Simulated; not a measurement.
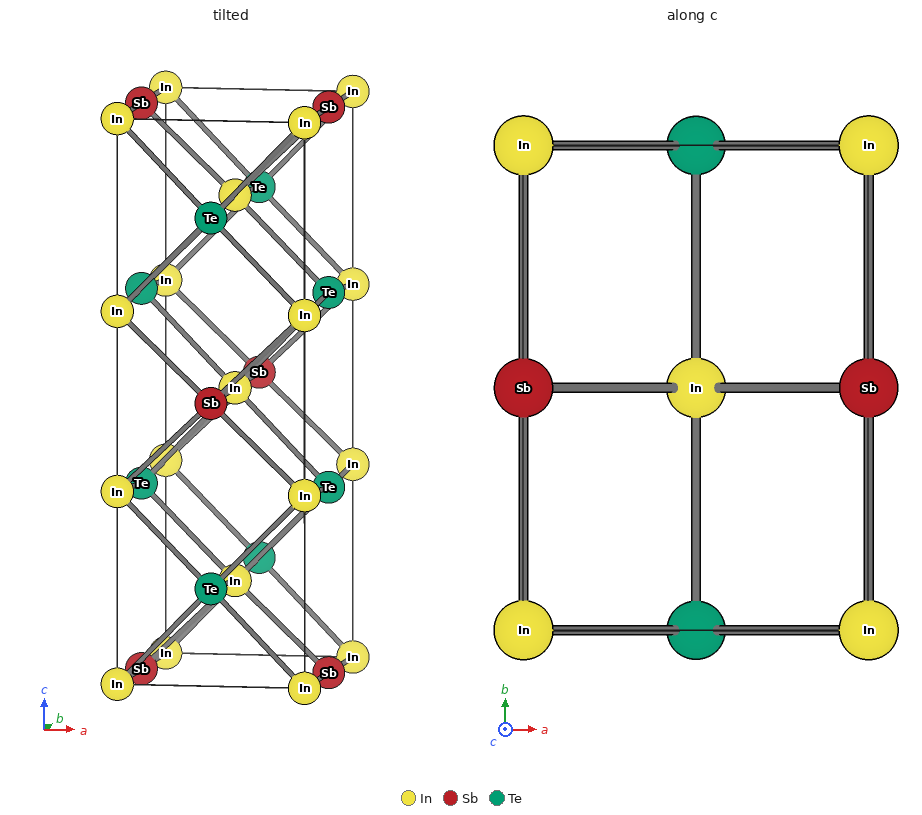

A ball-and-stick rendering, viewed slightly off an axis and along the c axis. The conventional unit cell is outlined; an atom on or near a face, edge or corner is repeated at each equivalent position. Cell: a = 4.42 Å, b = 6.20 Å, c = 13.22 Å, α = 90.00°, β = 90.00°, γ = 90.00°.

It derives from a structure listed in the Materials Project. Earlier steps of the study may have refined or changed the cell and positions. The program was used for an electronic-structure calculation on it.

What can be read from this drawing?

Answer. Formula: In$_{3}$SbTe$_{2}$. The symmetry is that of Immm (No. 71), on a body-centred orthorhombic lattice. In the cell are 6 In, 2 Sb, 4 Te, which makes 2 formula units. Each In atom has four Te and two Sb in an octahedral arrangement (about 3.1 to 3.2 Å to Te, 3.1 Å to Sb) around it. Each Sb atom is coordinated by six In in an octahedral arrangement at about 3.1 Å. Te is linked to six In in an octahedral arrangement at about 3.1 to 3.2 Å. The bonds build a three-dimensional framework.

Calculation details: unnamed code, DFT PBE, scalar-relativistic, plane waves, PAW; plane waves up to 420 eV, k-points about 0.17 Å⁻¹ apart, Gaussian smearing of 0.1 eV, no spin polarisation.

How large a gap does the method give, if there is one?

Answer. No gap: in this calculation bands cross the Fermi level.

State the Bader charges by element.

Answer. In +0.53 to +0.57 e; Sb -0.44 e; Te -0.61 e.

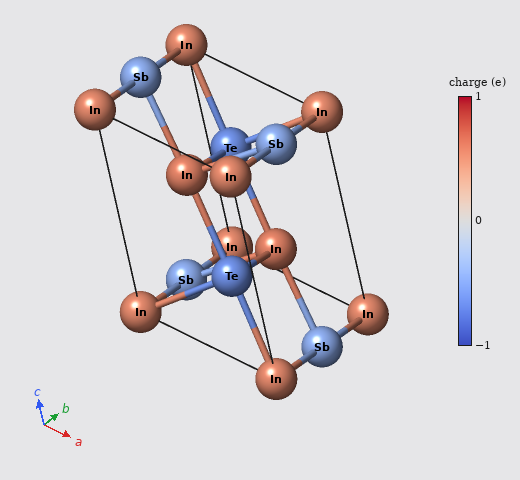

The atoms coloured by those charges. The run's cell of 6 atoms is drawn in a reduced setting, so axes and origin can differ from the first picture.

Is the structure relaxed at this level of theory?

Answer. Yes. All forces vanish to within 0.01 eV/Å. The pressure is 0.0 GPa, close to zero.

The PBE single point behind this (6 atoms in its input) took 3.9 min (wall time) on one thread of Intel Xeon Platinum 8488C (Sapphire Rapids), with a peak memory of 2.1 GiB. Launch command: `dft run input.yaml --threads 1 --pin off --max-ram 2560MiB --backend cpu --events-out ev --progress --plain --runs-dir out`. The host was shared, and the program was a development build.
